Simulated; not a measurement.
# MgO: 7 runs along one coordinate

System: MgO (I4mm, 2 atoms in the cell).
Method: DFT r2SCAN, scalar-relativistic, plane waves, PAW, no spin polarisation.

The 7 runs differ only in the geometry, by a shift of atoms along one path in a fixed cell. The shift s is measured from run 4: O2 moves along the Cartesian direction (0.00, 0.00, 1.00). The structure derives from an entry of the Crystallography Open Database.

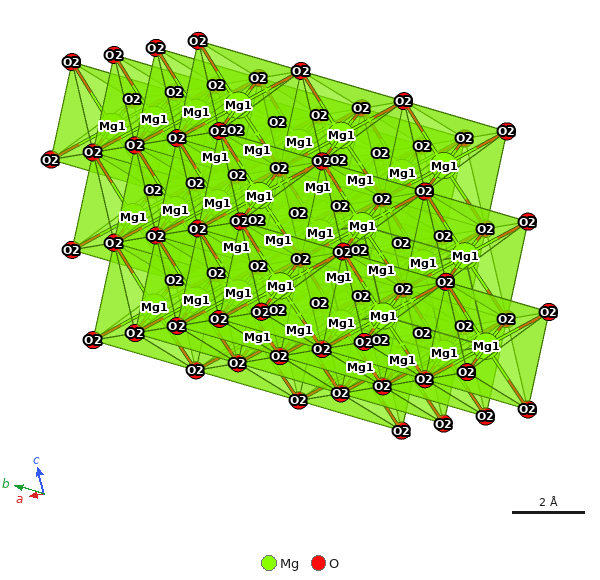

Figure 1. The structure of run 4 (polyhedral view of the cell of the calculation, repeated 3 × 2 × 2, seen at an oblique angle; polyhedra are completed across the faces of the cell; atoms are numbered from 1 in the order of the input). An atom can appear more than once, as a periodic image.

## Input of run 4
```yaml
crystal:
  lattice:
    - [0.0, 2.13515, 2.13515]
    - [2.13515, 0.0, 2.13515]
    - [2.13515, 2.13515, 0.0]
  atoms:
    - { symbol: Mg, position: [0.0, 0.0, 0.0] }
    - { symbol: O, position: [0.4912184156, 0.4912184156, 0.5087815844] }
basis:
  ecutwfc: 500
kpoints:
  mp_grid: { grid: [10, 10, 10] }
hamiltonian:
  xc: r2scan
scf:
  occupations: { method: gaussian, width: 0.05 }
output:
  forces: true
  stress: true
  eigenvalues: true
```

Command:
```bash
dft run input.yaml --threads 1 --pin off --max-ram 2560MiB --backend cpu --events-out ev --progress --plain --runs-dir out
```

Run 6 differs from it as follows:
```diff
-    - { symbol: O, position: [0.4912184156, 0.4912184156, 0.5087815844] }
+    - { symbol: O, position: [0.4970728052, 0.4970728052, 0.5029271948] }
```

## Results, with one run withheld

| run | shift s of O2 (Å) | free energy per atom, from the lowest run given (meV) | pressure (GPa) | gap on the mesh (eV) | force along the path (eV/Å) |
| --- | --- | --- | --- | --- | --- |
| 1 | −0.0500 | 8.11 | −6.41 | 5.22 | 0.414 |
| 2 | −0.0375 | 5.72 | −6.59 | 5.22 | 0.350 |
| 3 | −0.0250 | 3.73 | −6.74 | 5.22 | 0.288 |
| 4 | 0.0000 | 0.88 | −6.95 | 5.22 | 0.169 |
| 5 | 0.0125 | 0.00 | −7.02 | 5.22 | 0.112 |
| 6 | 0.0250 | ? | ? | ? | ? |
| 7 | 0.0875 | 2.12 | −6.86 | 5.22 | −0.228 |

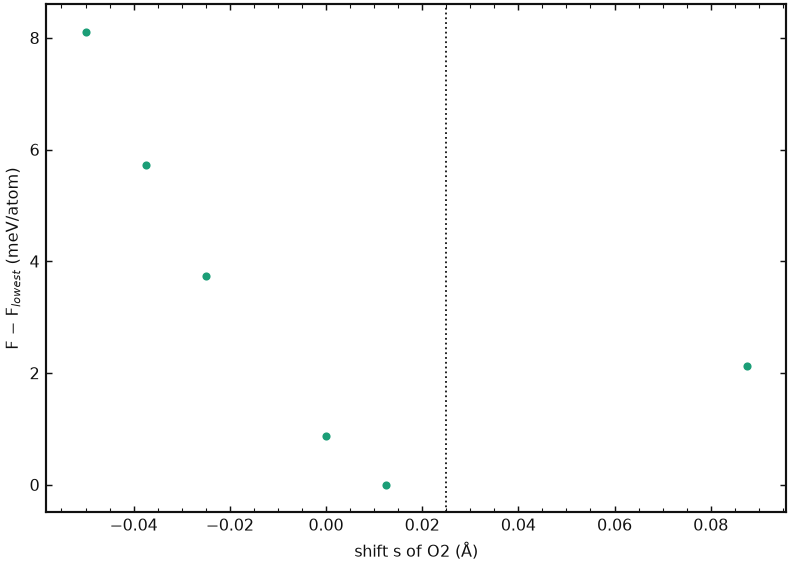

Figure 2. Free energy per atom of the runs given; the dotted line marks run 6.

Fit the runs given and predict run 6.

A cubic polynomial in the coordinate, fitted to the 6 runs given, misses them by under 0.01 meV per atom. With x = s + 0.0021, it reads F = 1.0577 − 89.323 x + 1180.5 x² − 572.66 x³ (meV per atom). At run 6 it gives −0.51 meV per atom, and the run itself gives −0.53. The slope of the fit gives a force −dF/ds of 0.053 eV/Å along the path (summed over the atoms that move), and the printed forces give 0.056 eV/Å. The fit has its minimum at s = 0.0368 Å.

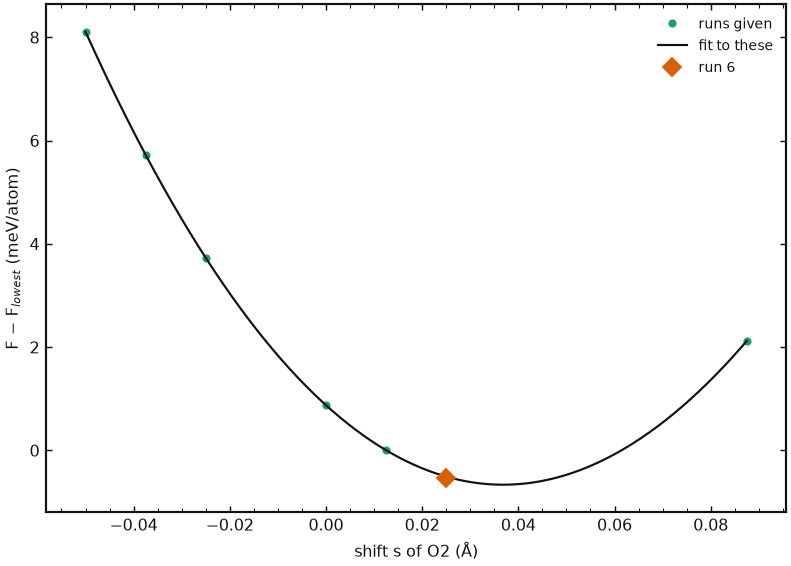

Figure 3. The fit and the withheld run.

## Output, shortened to warnings, some set-up lines, iterations and results (run 6)
```
Basis set: ecut = 500 eV, 531 PW (Γ), exchange–correlation on 96×96×96 points (64 copies of the dense FFT grid, shifted against one another)
Symmetry: 8 space group operations
k-points: 102 of 1000 (time reversal used)
Initial density: superposition of atomic densities (neutral atoms: chi_scale 0, normalization atom), corrected by the library's trained network
[...]
SCF iter   1: F=—  HF=-2498.236487 eV  |F-HF|=—  |Δ(HF+E_count)|=         —  Δρ=1.00e-2  dr2=1.22e-2  dr2_τ=6.48e-2  ethr=1.77e-3  ⟨swp⟩=5.7  Hψ=7261  notcnv=0
SCF iter   2: F=—  HF=-2498.314260 eV  |F-HF|=—  |Δ(HF+E_count)|=   7.78e-2  Δρ=4.87e-3  dr2=1.65e-3  dr2_τ=3.18e-4  ethr=7.64e-5  ⟨swp⟩=2.0  Hψ=3164  notcnv=0
SCF iter   3: F=—  HF=-2498.314335 eV  |F-HF|=—  |Δ(HF+E_count)|=   7.55e-5  Δρ=1.15e-3  dr2=2.00e-4  dr2_τ=2.63e-5  ethr=1.03e-5  ⟨swp⟩=2.8  Hψ=2139  notcnv=0
SCF iter   4: F=—  HF=-2498.314317 eV  |F-HF|=—  |Δ(HF+E_count)|=   1.84e-5  Δρ=5.07e-4  dr2=3.32e-5  dr2_τ=4.58e-6  ethr=1.25e-6  ⟨swp⟩=2.0  Hψ=1591  notcnv=0
SCF iter   5: F=—  HF=-2498.314306 eV  |F-HF|=—  |Δ(HF+E_count)|=   1.07e-5  Δρ=3.86e-5  dr2=1.03e-7  dr2_τ=3.52e-8  ethr=2.07e-7  ⟨swp⟩=2.0  Hψ=1517  notcnv=0
SCF iter   6: F=-2498.314306 eV  HF=-2498.314306 eV  |F-HF|=2.65e-10  |Δ(HF+E_count)|=   1.46e-7  Δρ=8.22e-6  dr2=3.00e-9  dr2_τ=1.17e-9  ethr=6.25e-10  ⟨swp⟩=5.2  Hψ=5383  …
SCF 1 converged in 6 iterations: F = -2498.314306 eV  dr2 = 3.00e-9
SCF converged after 6 iterations
Free energy (F): -2498.314306 eV
Harris-Foulkes:  -2498.314306 eV  (|F-HF|=2.65e-10)
Internal energy: -2498.314306 eV  (E = F + TS)
E sigma→0 (E₀):  -2498.314306 eV
Fermi energy:    9.836023 eV
--- Per-component energies (eV) ---
  E_band       = -320.805336
  E_kinetic    = 255.386372
  E_local      = -1630.863380  (includes V_loc(G=0)·N_el)
  E_nonlocal   = 142.456131
  E_hartree    = 565.439528
  E_xc         = -102.842985
  E_vxc        = -148.497210  (∫ρ·V_xc dr)
  E_paw        = -456.065129  (= ΣΔE_a)
  E_vpaw       = -79.831218  (= ΣTr[D̂ρ^β])
  E_aug_tail   = 0.001195  (compensation charges beyond the density's cutoff)
  E_vtau       = 9.664810  (kinetic-family band-sum trace: ∫τ·v_τ [+ j·A + Jᵃ·Aᵃ] dr)
  E_ewald      = -1271.767890
  E_core_change = -0.058149  (= ΣΔE_core)
  E_smearing   = -0.000000  (= −TS)
  E_closure    = -0.000000  (closes the sum)
  Σ components = -2498.314306   (vs F -2498.314306, Δ=0.00e0)
--- Forces (eV/Å), atoms counted from 1 ---
  atom   1  Mg    -0.00000000     0.00000000    -0.05591425
  atom   2  O      0.00000000     0.00000000     0.05595226
  max |Σ_I F_I| component: 3.80e-5 eV/Å
--- Stress (GPa, compression-positive) ---
       -7.071402       0.000000       0.000000
        0.000000      -7.071402       0.000000
        0.000000       0.000000      -7.023698
  P = ⅓ Tr σ = -7.0555 GPa (-70.555 kbar)
```

Run times: 7 timed runs behind this (r2SCAN single point; inputs of 2 atoms) took 7.8 to 10 s of wall time each (median 8.7 s), on one thread of Intel Xeon at 2.5 GHz (Skylake/Cascade Lake). The hosts were shared, so the times are rough. The program was a development build.
